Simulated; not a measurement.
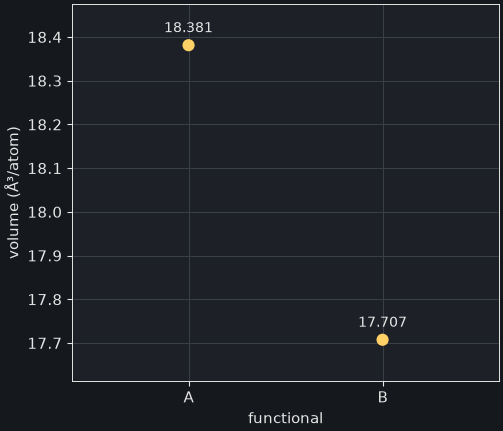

The plot gives the computed volume by functional for NbAs₂, space group C2/m (No. 12). The labels are replaced by letters. In alphabetical order the cases are: PBE; PBEsol.

The cell holds 6 atoms.

Computed with an electronic-structure code: volume and cell lengths of one structure relaxed by several density functionals; plane waves with PAW datasets, Γ-centred k mesh. All runs: no spin polarisation.

- occupations: Gaussian
- smearing width: 0.1 eV

The space group named is that of the starting cell.

Which letter stands for which functional?

A: PBE (18.4 Å³/atom); B: PBEsol (17.7 Å³/atom).

Limits of the calculation: structure snapped to symmetry.

Timing: of two of the runs behind this, the shorter took 90 s of wall time and the longer 13 min, on 1 to 2 threads of AMD EPYC (Zen 3) or Intel Xeon 6975P-C (Granite Rapids). Shared hosts; development build.
